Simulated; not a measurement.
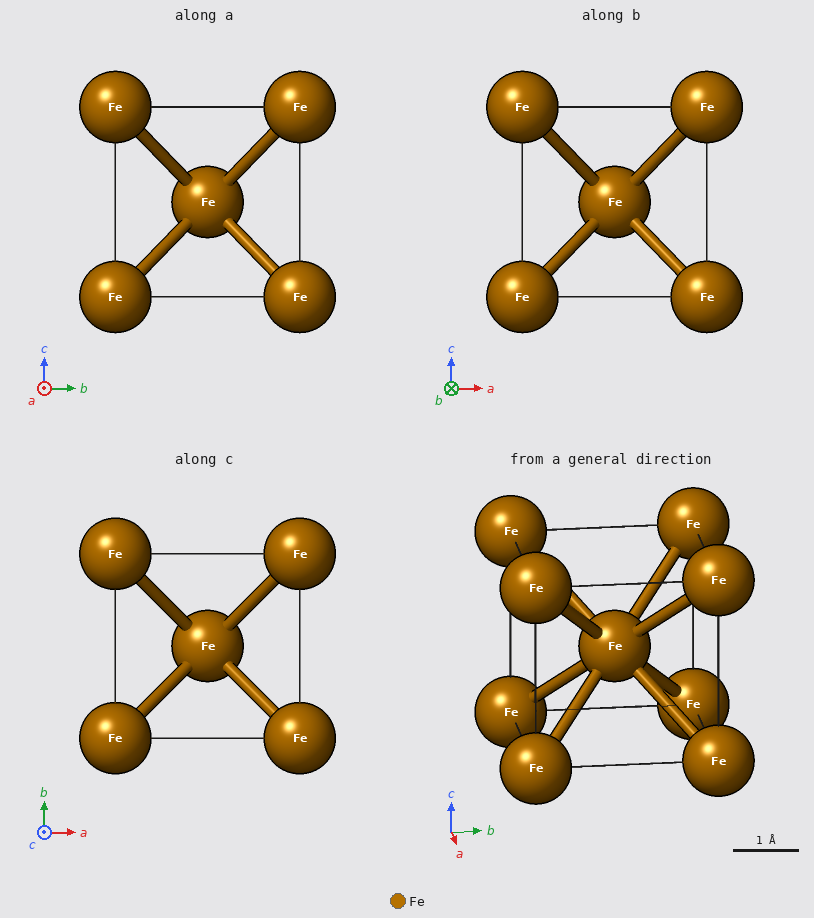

The crystal in a ball-and-stick representation, seen along the a axis, along the b axis, along the c axis and from a general direction. The lines enclose the conventional unit cell; boundary atoms appear with their images.

Cell dimensions are a = 2.858 Å, b = 2.858 Å, c = 2.944 Å, α = 90.00°, β = 90.00°, γ = 90.00°.

A stick is drawn for Fe–Fe up to 2.80 Å (cut-off distances).

> How many atoms are there in one cell?

2 (iron), counting shared atoms by their share.

> What lattice type does the structure have?

Body-centred tetragonal.

> Determine the space group.

I4/mmm (No. 139), with Fe on 2a.

Starting structure: a structure as deposited in the Crystallography Open Database. The cell was then strained or its atoms displaced on purpose. It went into a calculation with the program.

The run behind this took 11 s of wall time on 2 threads of Intel Xeon Platinum 8488C (Sapphire Rapids), with a peak memory of 0.56 GiB. The host was shared, and the program was a development build.
